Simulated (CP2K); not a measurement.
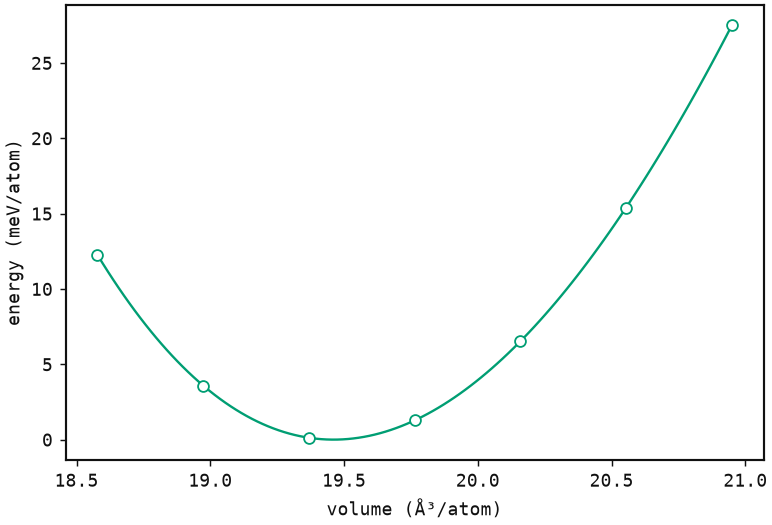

Plotted: energy against volume.

How it was computed, with CP2K 2026.2: DFT in Gaussian orbitals with a plane-wave density, no spin polarisation; energies at scaled volumes of the given cell, shape and fractions fixed, counted from the fit's minimum, third-order Birch-Murnaghan fit. Level: r2SCAN.

### For which of these solids was it computed?
A. As, Pm-3m (No. 221)
B. CdSe, F-43m (No. 216)
C. Al, Fm-3m (No. 225)

A, As: energy from 0.12 meV/atom to 27.50 meV/atom, V0 19.46 Å³/atom, B0 89.5 GPa. The others give: Al, energy from 0.10 meV/atom to 43.70 meV/atom, V0 15.84 Å³/atom, B0 86.9 GPa; CdSe, energy from 0.02 meV/atom to 18.08 meV/atom, V0 28.88 Å³/atom, B0 53.2 GPa.

Timing: 3 timed runs behind this (r2SCAN equation of state) took 54 s to 12 min of wall time each, on one thread of various AMD EPYC, Arm Neoverse and Intel Xeon processors. The hosts were shared, so the times are rough.
